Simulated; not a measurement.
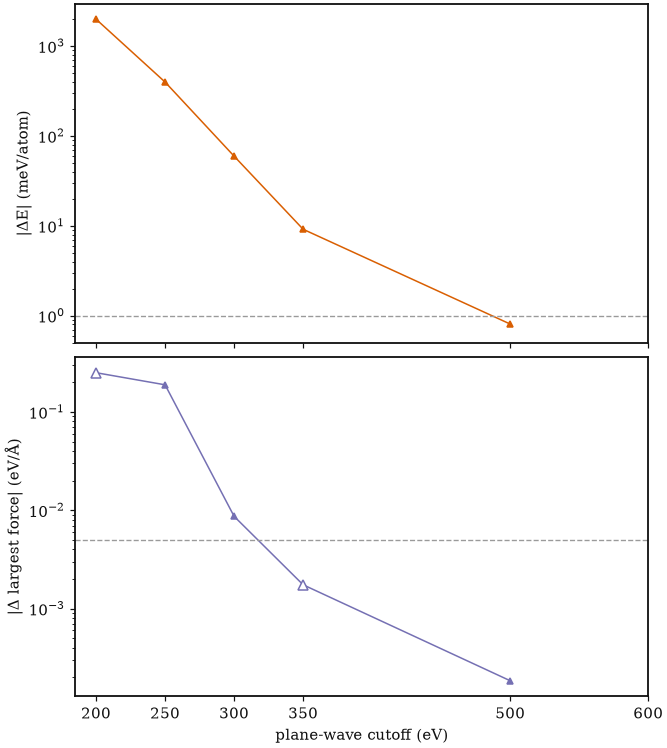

Scan of the plane-wave cutoff (density cutoff scaled with it).
System: TiAl$_{2}$ (P1, 6 atoms in the cell).
Method: DFT r2SCAN, scalar-relativistic, plane waves, PAW; 8×8×8 k-mesh, Gaussian smearing of 0.1 eV.
ΔE is the free energy less its value at the largest setting, 600 eV.
Dashed lines or grey bands mark the tolerance: 1 meV/atom and 0.005 eV/Å.
On logarithmic panels, open markers lie below the reference value and filled ones above.
The atoms sit off their equilibrium sites.

### From which setting is the free energy converged to 1 meV/atom?

The free energy is within 1 meV/atom of the largest setting's value from 500 eV on. It is off by 2000 meV/atom at 200 eV, 60 meV/atom at 300 eV and 9.2 meV/atom at 350 eV (always above it). The smaller bases give higher energies, which fall towards the limit as the basis grows.

### How does the largest force behave (tolerance 0.005 eV/Å)?

The largest force is within 0.005 eV/Å of the largest setting's value from 350 eV on. It is off by 0.25 eV/Å at 200 eV, 0.19 eV/Å at 250 eV and 0.0087 eV/Å at 300 eV.

Cost: 6 timed runs behind this (r2SCAN single point; inputs of 6 atoms) took 50 s to 2.6 min of wall time each (median 77 s), on one thread of Arm Neoverse V1. Launch command: `dft run input.yaml --threads 1 --pin off --max-ram 2560MiB --backend cpu --events-out ev --progress --plain --runs-dir out`. The hosts were shared, so the times are rough. The program was a development build.
